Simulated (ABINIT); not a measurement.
## Run report: Mg, projected density-of-states run (part 1 of 2)

- system: Mg (Im-3m, 1 atom in the cell)
- method: Kohn-Sham DFT of a periodic cell, PBEsol, PseudoDojo NC SR PBEsol v0.4.1 standard, spin-polarised (ABINIT 10.8.3)

The structure derives from a Materials Project entry.

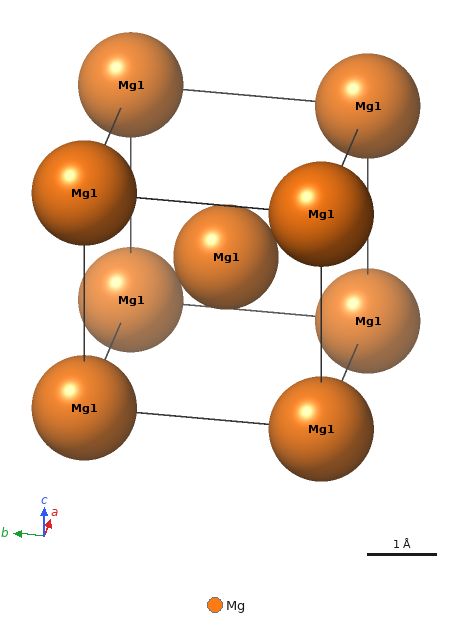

The input geometry (spheres-only view of the cell 2 times as large as that of the calculation, set on its symmetry axes, seen at an oblique angle; atoms are numbered from 1 in the order of the input).

Key numbers:

- outcome: converged
- space group (tolerance 0.01 Å): Im-3m (229)
- electrons treated: 10
- free energy: −1613.7685 eV
- Fermi energy: 4.165 eV
- gap on the k-point mesh: none (metallic)
- net moment of the cell: 0.00 μB
- pressure: 0.28 GPa
- largest force (length of the vector): under 0.001 eV/Å
- hardware: 1 thread of Intel Xeon (Sapphire Rapids), 64 GiB of memory available, shared host
- wall time: 3.9 min
- peak memory: 0.21 GiB

Remarks:

Points of doubt noted for this run: libxc opposed gradients.

The input:
```
ndtset 2

pp_dirpath "./"
pseudos "Mg.upf"

structure "poscar:POSCAR"
natom 1

ecut 42.0

ixc -116133

occopt 3
tsmear 0.1 eV

nsppol 2
spinat
     0.0000000000     0.0000000000     0.5000000000

nstep 100

iomode 3
prtwf 0
prteig 0
prtebands 0
prtden1 1
prtvha1 1
prtvclmb1 1
prtpot1 1

kptopt1 1
ngkpt1 11 11 11
nshiftk1 1
shiftk1 0.0 0.0 0.0
nband1 9
tolvrs1 1.0e-10

iscf2 -3
getden2 1
nband2 11
nbdbuf2 2
tolwfr2 1.0e-10
kptopt2 1
ngkpt2 15 15 15
nshiftk2 1
shiftk2 0.0 0.0 0.0
prtdos2 3
dosdeltae2 0.02 eV
natsph 1
iatsph 1
```

File POSCAR:
```
Mg
1.0
   -1.7727644967      1.7727644967      1.7727644967
    1.7727644967     -1.7727644967      1.7727644967
    1.7727644967      1.7727644967     -1.7727644967
Mg
1
Direct
    0.0000000000      0.0000000000      0.0000000000  Mg
```

Launched with:
```bash
abinit run.abi > log 2>&1
```

Output:
```
.Version 10.8.3 of ABINIT
 DATASET    1 : space group Im -3 m (#229); Bravais cI (body-center cubic)
================================================================================
 Values of the parameters that define the memory need for DATASET  1.
     intxc =       0    ionmov =       0      iscf =       7    lmnmax =       4
     lnmax =       4     mgfft =      36  mpssoang =       2    mqgrid =    3001
     natom =       1  nloc_mem =       1    nspden =       2   nspinor =       1
    nsppol =       2      nsym =      48    n1xccc =       0    ntypat =       1
    occopt =       3   xclevel =       2
       mpw =        1972          nfft =       46656          nkpt =          56
================================================================================
================================================================================

 DATASET    2 : space group Im -3 m (#229); Bravais cI (body-center cubic)
================================================================================
 Values of the parameters that define the memory need for DATASET  2.
     intxc =       0    ionmov =       0      iscf =      -3    lmnmax =       4
     lnmax =       4     mgfft =      36  mpssoang =       2    mqgrid =    3001
     natom =       1  nloc_mem =       1    nspden =       2   nspinor =       1
    nsppol =       2      nsym =      48    n1xccc =       0    ntypat =       1
    occopt =       3   xclevel =       2
       mpw =        1969          nfft =       46656          nkpt =         120
================================================================================
================================================================================

--------------------------------------------------------------------------------
------------- Echo of variables that govern the present computation ------------
--------------------------------------------------------------------------------
 -outvars: echo values of preprocessed input variables --------
            acell      1.0000000000E+00  1.0000000000E+00  1.0000000000E+00 Bohr
              amu      2.43050000E+01
        dosdeltae1     0.00000000E+00 Hartree
        dosdeltae2     7.34986444E-04 Hartree
             ecut      4.20000000E+01 Hartree
           getden1          0
           getden2          1
           iatsph2       1
             iscf1          7
             iscf2         -3
                       outvar_i_n : Printing only first  50 k-points.
              ixc     -116133
           jdtset        1    2
                       outvar_i_n : Printing only first  50 k-points.
         kptrlatt1      11    0    0      0   11    0      0    0   11
         kptrlatt2      15    0    0      0   15    0      0    0   15
          kptrlen1     6.38268226E+01
          kptrlen2     8.70365763E+01
            natom           1
           natsph2       1
            nband1          9
            nband2         11
           nbdbuf1          0
           nbdbuf2          2
           ndtset           2
            ngfft          36      36      36
             nkpt1         56
             nkpt2        120
           nspden           2
           nsppol           2
            nstep         100
             nsym          48
           ntypat           1
                       prtocc : prtvol=0, do not print more k-points.
                       1.000000  1.000000  1.000000  1.000000  1.000000  0.000000
                       0.000000  0.000000  0.000000
                       1.000000  1.000000  1.000000  1.000000  1.000000  0.000000
                       0.000000  0.000000  0.000000
                       1.000000  1.000000  1.000000  1.000000  1.000000  0.000000
                       0.000000  0.000000  0.000000
                       1.000000  1.000000  1.000000  1.000000  1.000000  0.000000
                       0.000000  0.000000  0.000000
                       1.000000  1.000000  1.000000  1.000000  1.000000  0.000000
                       0.000000  0.000000  0.000000
                       1.000000  1.000000  1.000000  1.000000  1.000000  0.000000
                       0.000000  0.000000  0.000000
                       1.000000  1.000000  1.000000  1.000000  1.000000  0.000000
                       0.000000  0.000000  0.000000
                       1.000000  1.000000  1.000000  1.000000  1.000000  0.000000
                       0.000000  0.000000  0.000000
                       1.000000  1.000000  1.000000  1.000000  1.000000  0.000000
                       0.000000  0.000000  0.000000
                       1.000000  1.000000  1.000000  1.000000  1.000000  0.000000
                       0.000000  0.000000  0.000000
                       1.000000  1.000000  1.000000  1.000000  1.000000  0.000000
                       0.000000  0.000000  0.000000
                       1.000000  1.000000  1.000000  1.000000  1.000000  0.000000
                       0.000000  0.000000  0.000000
                       1.000000  1.000000  1.000000  1.000000  1.000000  0.000000
                       0.000000  0.000000  0.000000
                       1.000000  1.000000  1.000000  1.000000  1.000000  0.000000
                       0.000000  0.000000  0.000000
                       1.000000  1.000000  1.000000  1.000000  1.000000  0.000000
                       0.000000  0.000000  0.000000
                       1.000000  1.000000  1.000000  1.000000  1.000000  0.000000
                       0.000000  0.000000  0.000000
                       1.000000  1.000000  1.000000  1.000000  1.000000  0.000000
                       0.000000  0.000000  0.000000
                       1.000000  1.000000  1.000000  1.000000  1.000000  0.000000
                       0.000000  0.000000  0.000000
                       1.000000  1.000000  1.000000  1.000000  1.000000  0.000000
                       0.000000  0.000000  0.000000
                       1.000000  1.000000  1.000000  1.000000  1.000000  0.000000
                       0.000000  0.000000  0.000000
                       1.000000  1.000000  1.000000  1.000000  1.000000  0.000000
                       0.000000  0.000000  0.000000
                       1.000000  1.000000  1.000000  1.000000  1.000000  0.000000
                       0.000000  0.000000  0.000000
                       1.000000  1.000000  1.000000  1.000000  1.000000  0.000000
                       0.000000  0.000000  0.000000
                       1.000000  1.000000  1.000000  1.000000  1.000000  0.000000
                       0.000000  0.000000  0.000000
                       1.000000  1.000000  1.000000  1.000000  1.000000  0.000000
                       0.000000  0.000000  0.000000
                       1.000000  1.000000  1.000000  1.000000  1.000000  0.000000
                       0.000000  0.000000  0.000000
                       1.000000  1.000000  1.000000  1.000000  1.000000  0.000000
                       0.000000  0.000000  0.000000
                       1.000000  1.000000  1.000000  1.000000  1.000000  0.000000
                       0.000000  0.000000  0.000000
                       1.000000  1.000000  1.000000  1.000000  1.000000  0.000000
                       0.000000  0.000000  0.000000
                       1.000000  1.000000  1.000000  1.000000  1.000000  0.000000
                       0.000000  0.000000  0.000000
                       1.000000  1.000000  1.000000  1.000000  1.000000  0.000000
                       0.000000  0.000000  0.000000
                       1.000000  1.000000  1.000000  1.000000  1.000000  0.000000
                       0.000000  0.000000  0.000000
                       1.000000  1.000000  1.000000  1.000000  1.000000  0.000000
                       0.000000  0.000000  0.000000
                       1.000000  1.000000  1.000000  1.000000  1.000000  0.000000
                       0.000000  0.000000  0.000000
                       1.000000  1.000000  1.000000  1.000000  1.000000  0.000000
                       0.000000  0.000000  0.000000
                       1.000000  1.000000  1.000000  1.000000  1.000000  0.000000
                       0.000000  0.000000  0.000000
                       1.000000  1.000000  1.000000  1.000000  1.000000  0.000000
                       0.000000  0.000000  0.000000
                       1.000000  1.000000  1.000000  1.000000  1.000000  0.000000
                       0.000000  0.000000  0.000000
                       1.000000  1.000000  1.000000  1.000000  1.000000  0.000000
                       0.000000  0.000000  0.000000
                       1.000000  1.000000  1.000000  1.000000  1.000000  0.000000
                       0.000000  0.000000  0.000000
                       1.000000  1.000000  1.000000  1.000000  1.000000  0.000000
                       0.000000  0.000000  0.000000
                       1.000000  1.000000  1.000000  1.000000  1.000000  0.000000
                       0.000000  0.000000  0.000000
                       1.000000  1.000000  1.000000  1.000000  1.000000  0.000000
                       0.000000  0.000000  0.000000
                       1.000000  1.000000  1.000000  1.000000  1.000000  0.000000
                       0.000000  0.000000  0.000000
                       1.000000  1.000000  1.000000  1.000000  1.000000  0.000000
                       0.000000  0.000000  0.000000
                       1.000000  1.000000  1.000000  1.000000  1.000000  0.000000
                       0.000000  0.000000  0.000000
                       1.000000  1.000000  1.000000  1.000000  1.000000  0.000000
                       0.000000  0.000000  0.000000
                       1.000000  1.000000  1.000000  1.000000  1.000000  0.000000
                       0.000000  0.000000  0.000000
                       1.000000  1.000000  1.000000  1.000000  1.000000  0.000000
                       0.000000  0.000000  0.000000
                       1.000000  1.000000  1.000000  1.000000  1.000000  0.000000
                       0.000000  0.000000  0.000000
                       prtocc : prtvol=0, do not print more k-points.
                       prtocc : prtvol=0, do not print more k-points.
                       1.000000  1.000000  1.000000  1.000000  1.000000  0.000000
                       0.000000  0.000000  0.000000  0.000000  0.000000
                       1.000000  1.000000  1.000000  1.000000  1.000000  0.000000
                       0.000000  0.000000  0.000000  0.000000  0.000000
                       1.000000  1.000000  1.000000  1.000000  1.000000  0.000000
                       0.000000  0.000000  0.000000  0.000000  0.000000
                       1.000000  1.000000  1.000000  1.000000  1.000000  0.000000
                       0.000000  0.000000  0.000000  0.000000  0.000000
                       1.000000  1.000000  1.000000  1.000000  1.000000  0.000000
                       0.000000  0.000000  0.000000  0.000000  0.000000
                       1.000000  1.000000  1.000000  1.000000  1.000000  0.000000
                       0.000000  0.000000  0.000000  0.000000  0.000000
                       1.000000  1.000000  1.000000  1.000000  1.000000  0.000000
                       0.000000  0.000000  0.000000  0.000000  0.000000
                       1.000000  1.000000  1.000000  1.000000  1.000000  0.000000
                       0.000000  0.000000  0.000000  0.000000  0.000000
                       1.000000  1.000000  1.000000  1.000000  1.000000  0.000000
                       0.000000  0.000000  0.000000  0.000000  0.000000
                       1.000000  1.000000  1.000000  1.000000  1.000000  0.000000
                       0.000000  0.000000  0.000000  0.000000  0.000000
                       1.000000  1.000000  1.000000  1.000000  1.000000  0.000000
                       0.000000  0.000000  0.000000  0.000000  0.000000
                       1.000000  1.000000  1.000000  1.000000  1.000000  0.000000
                       0.000000  0.000000  0.000000  0.000000  0.000000
                       1.000000  1.000000  1.000000  1.000000  1.000000  0.000000
                       0.000000  0.000000  0.000000  0.000000  0.000000
                       1.000000  1.000000  1.000000  1.000000  1.000000  0.000000
                       0.000000  0.000000  0.000000  0.000000  0.000000
                       1.000000  1.000000  1.000000  1.000000  1.000000  0.000000
                       0.000000  0.000000  0.000000  0.000000  0.000000
                       1.000000  1.000000  1.000000  1.000000  1.000000  0.000000
                       0.000000  0.000000  0.000000  0.000000  0.000000
                       1.000000  1.000000  1.000000  1.000000  1.000000  0.000000
                       0.000000  0.000000  0.000000  0.000000  0.000000
                       1.000000  1.000000  1.000000  1.000000  1.000000  0.000000
                       0.000000  0.000000  0.000000  0.000000  0.000000
                       1.000000  1.000000  1.000000  1.000000  1.000000  0.000000
                       0.000000  0.000000  0.000000  0.000000  0.000000
                       1.000000  1.000000  1.000000  1.000000  1.000000  0.000000
                       0.000000  0.000000  0.000000  0.000000  0.000000
                       1.000000  1.000000  1.000000  1.000000  1.000000  0.000000
                       0.000000  0.000000  0.000000  0.000000  0.000000
                       1.000000  1.000000  1.000000  1.000000  1.000000  0.000000
                       0.000000  0.000000  0.000000  0.000000  0.000000
                       1.000000  1.000000  1.000000  1.000000  1.000000  0.000000
                       0.000000  0.000000  0.000000  0.000000  0.000000
                       1.000000  1.000000  1.000000  1.000000  1.000000  0.000000
                       0.000000  0.000000  0.000000  0.000000  0.000000
                       1.000000  1.000000  1.000000  1.000000  1.000000  0.000000
                       0.000000  0.000000  0.000000  0.000000  0.000000
                       1.000000  1.000000  1.000000  1.000000  1.000000  0.000000
                       0.000000  0.000000  0.000000  0.000000  0.000000
                       1.000000  1.000000  1.000000  1.000000  1.000000  0.000000
                       0.000000  0.000000  0.000000  0.000000  0.000000
                       1.000000  1.000000  1.000000  1.000000  1.000000  0.000000
                       0.000000  0.000000  0.000000  0.000000  0.000000
                       1.000000  1.000000  1.000000  1.000000  1.000000  0.000000
                       0.000000  0.000000  0.000000  0.000000  0.000000
                       1.000000  1.000000  1.000000  1.000000  1.000000  0.000000
                       0.000000  0.000000  0.000000  0.000000  0.000000
                       1.000000  1.000000  1.000000  1.000000  1.000000  0.000000
                       0.000000  0.000000  0.000000  0.000000  0.000000
                       1.000000  1.000000  1.000000  1.000000  1.000000  0.000000
                       0.000000  0.000000  0.000000  0.000000  0.000000
                       1.000000  1.000000  1.000000  1.000000  1.000000  0.000000
                       0.000000  0.000000  0.000000  0.000000  0.000000
                       1.000000  1.000000  1.000000  1.000000  1.000000  0.000000
                       0.000000  0.000000  0.000000  0.000000  0.000000
                       1.000000  1.000000  1.000000  1.000000  1.000000  0.000000
                       0.000000  0.000000  0.000000  0.000000  0.000000
                       1.000000  1.000000  1.000000  1.000000  1.000000  0.000000
                       0.000000  0.000000  0.000000  0.000000  0.000000
                       1.000000  1.000000  1.000000  1.000000  1.000000  0.000000
                       0.000000  0.000000  0.000000  0.000000  0.000000
                       1.000000  1.000000  1.000000  1.000000  1.000000  0.000000
                       0.000000  0.000000  0.000000  0.000000  0.000000
                       1.000000  1.000000  1.000000  1.000000  1.000000  0.000000
                       0.000000  0.000000  0.000000  0.000000  0.000000
                       1.000000  1.000000  1.000000  1.000000  1.000000  0.000000
                       0.000000  0.000000  0.000000  0.000000  0.000000
                       1.000000  1.000000  1.000000  1.000000  1.000000  0.000000
                       0.000000  0.000000  0.000000  0.000000  0.000000
                       1.000000  1.000000  1.000000  1.000000  1.000000  0.000000
                       0.000000  0.000000  0.000000  0.000000  0.000000
                       1.000000  1.000000  1.000000  1.000000  1.000000  0.000000
                       0.000000  0.000000  0.000000  0.000000  0.000000
                       1.000000  1.000000  1.000000  1.000000  1.000000  0.000000
                       0.000000  0.000000  0.000000  0.000000  0.000000
                       1.000000  1.000000  1.000000  1.000000  1.000000  0.000000
                       0.000000  0.000000  0.000000  0.000000  0.000000
                       1.000000  1.000000  1.000000  1.000000  1.000000  0.000000
```
